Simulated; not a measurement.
System: Au.

How it was computed, with an electronic-structure code: structures of one element relaxed from several starts, energies per atom over the lowest found; plane waves with PAW datasets, scalar-relativistic, 0 K, zero pressure, differences under 4 meV/atom not resolved, mostly without spin and no moment found where it was tried; k meshes differ from cell to cell, which blurs steps of a few meV. Level: r2SCAN, no spin-orbit coupling.

wave cutoff 500 eV.

The lowest cell of each common structure type is shown, the nine lowest types at most, among those that were run; symmetric cells are held by their symmetry and may be saddle points.

What does the calculation give for the energies of relaxed structures above the lowest found? The cases: beta-tin; fcc; A15; omega; 9R (Sm type); hcp; simple hexagonal; dhcp; bcc.

The lowest is fcc; among the types shown, next come hcp, dhcp and 9R (Sm type), from 5.4 meV/atom up. In rising order: fcc (0.0); hcp (5.4), dhcp (5.4) and 9R (Sm type) (7.8), within 4 of each other; bcc (19.8); simple hexagonal (59.0) and omega (61.7), within 4 of each other; A15 (128.5); beta-tin (142.1), in meV/atom.

| structure | energy above the lowest (meV/atom) | volume per atom (Å³) |
| --- | --- | --- |
| beta-tin | 142.1 | 19.19 |
| fcc | 0.0 | 17.55 |
| A15 | 128.5 | 18.17 |
| omega | 61.7 | 17.91 |
| 9R (Sm type) | 7.8 | 17.57 |
| hcp | 5.4 | 17.56 |
| simple hexagonal | 59.0 | 18.83 |
| dhcp | 5.4 | 17.56 |
| bcc | 19.8 | 17.59 |

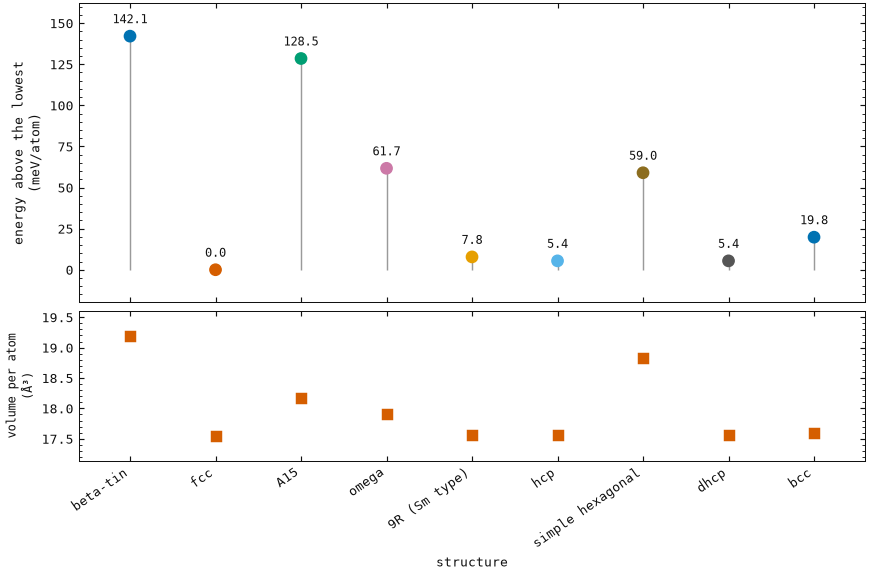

Limits of the calculation: the lowest cell of this level need not be the phase observed; 4 cells of other types, from 10 meV/atom up, lie in this range and aren't shown; no spin-orbit coupling, which matters for this element.

Timing: 17 timed runs behind this (r2SCAN cell relaxation) took 27 s to 4.9 min of wall time each (median 1.7 min), on 1 to 4 threads of Intel Xeon at 2.7 GHz (where recorded). Some hosts were shared, so the times are rough. The program was a development build.
